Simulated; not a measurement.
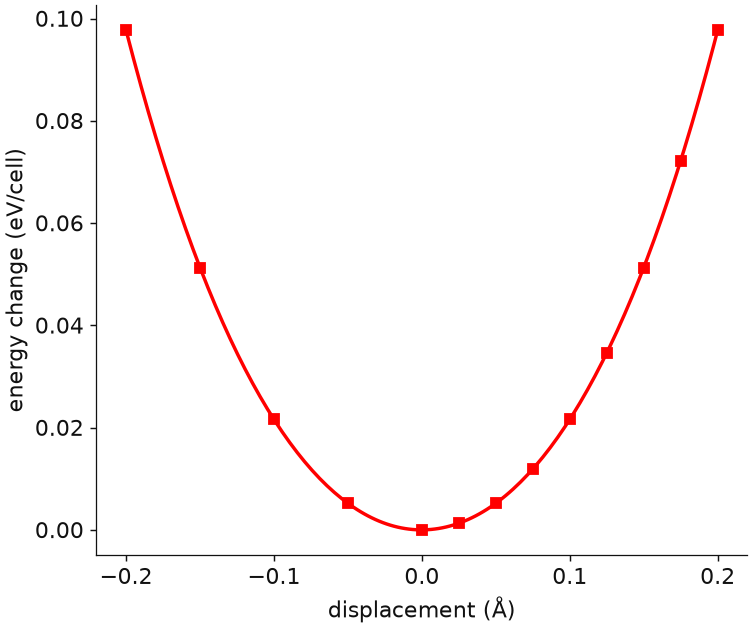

The picture above shows the energy change against displacement.

Calculation: all atoms of one element of a crystal moved along a line, all else fixed, by plane-wave density functional theory with PAW datasets, free energies less that of the undisturbed cell, pressure positive in compression; scalar-relativistic. Level: r2SCAN, no spin polarisation.

For which of these solids was it computed?
A. AlGaN₂, P3m1 (No. 156), 10.9 Å³/atom, moved element Ga, direction [0.57735, 0.57735, 0.57735]
B. ZrS, Fm-3m (No. 225), 18.1 Å³/atom, moved element Zr, direction [0.0, 0.0, -1.0]
C. HfO₂, Fm-3m (No. 225), 11.2 Å³/atom, moved element Hf, direction [1.0, 0.0, 0.0]
D. CdTe, F-43m (No. 216), 35.2 Å³/atom, moved element Te, direction [0.70711, 0.70711, 0.0]

C, HfO₂: energy change from 0.0000 eV/cell to 0.0977 eV/cell. The others give: AlGaN₂, energy change from 0.0000 eV/cell to 0.7482 eV/cell; CdTe, energy change from 0.0000 eV/cell to 0.0205 eV/cell; ZrS, energy change from 0.00 eV/cell to 1.16 eV/cell.

For HfO₂, limits of the calculation: reference crystal is not relaxed.

For ZrS, limits of the calculation: reference crystal is not relaxed.

Cost: 29 of the runs behind this (r2SCAN single point; inputs of 2 to 4 atoms) took 4 s to 2.7 min of wall time each (median 63 s), on 1 to 2 threads of various AMD EPYC, Arm Neoverse and Intel Xeon processors. The hosts were shared, so the times are rough. The program was a development build.
